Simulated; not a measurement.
System: Cu.

Input file:

```
crystal:
  lattice:
    - [-1.3995095204, 1.44279332, 1.37608145]
    - [1.3995095204, -1.44279332, 1.37608145]
    - [1.3995095204, 1.44279332, -1.37608145]
  atoms:
    - { symbol: Cu, position: [0.0, 0.0, 0.0] }
basis:
  ecutwfc: 420
kpoints:
  mp_grid: { grid: [24, 24, 24] }
hamiltonian:
  xc: pbesol
scf:
  occupations: { method: gaussian, width: 0.15 }
output:
  forces: true
  stress: true
  eigenvalues: true
  write_density: true
  write_potential: true
  elf: true
  volumetric_format: npy
```

Launched as:

```sh
dft run input.yaml --threads 1 --pin off --max-ram 2560MiB --backend cpu --events-out ev --progress --plain --runs-dir out
```

Below, planes, directions and counts refer to the conventional cell (a = 2.75 Å, b = 2.80 Å, c = 2.89 Å, α = 90.00°, β = 90.00°, γ = 90.00°).

Space group Immm; a structure from a database of computed crystals, not necessarily the ambient phase; changed on purpose from its base cell (strain -0.0300 x Voigt [1, 0, 0, 0, 0, 0], atoms carried along); computed pressure about 4 GPa in this cell; computed without spin polarisation.

All numbers below come from an electronic-structure code, DFT PBEsol, scalar-relativistic, plane waves, PAW.

Q: What will maps of the valence pseudo-density and electron localisation function show?

A: Cu–Cu (2.44 Å): ρ is about 0.32 e/Å³ halfway; the ELF is about 0.20 at the midpoint (no localised pair shows between them).

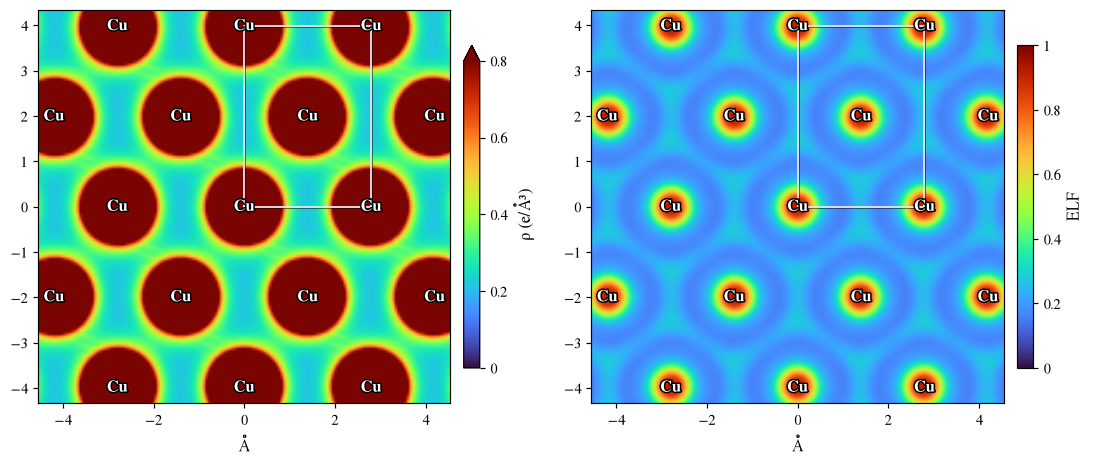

Computed valence pseudo-density and electron localisation function on the (101̄) plane of the conventional cell, in this order. 

The density is the valence pseudo-density of a PAW calculation; it isn't the true density close to the nuclei.

Cost: the PBEsol single point behind this took 26 s of wall time on one thread of Arm Neoverse V1, with a peak memory of 0.56 GiB. The host was shared, so the time is rough. The program was a development build.
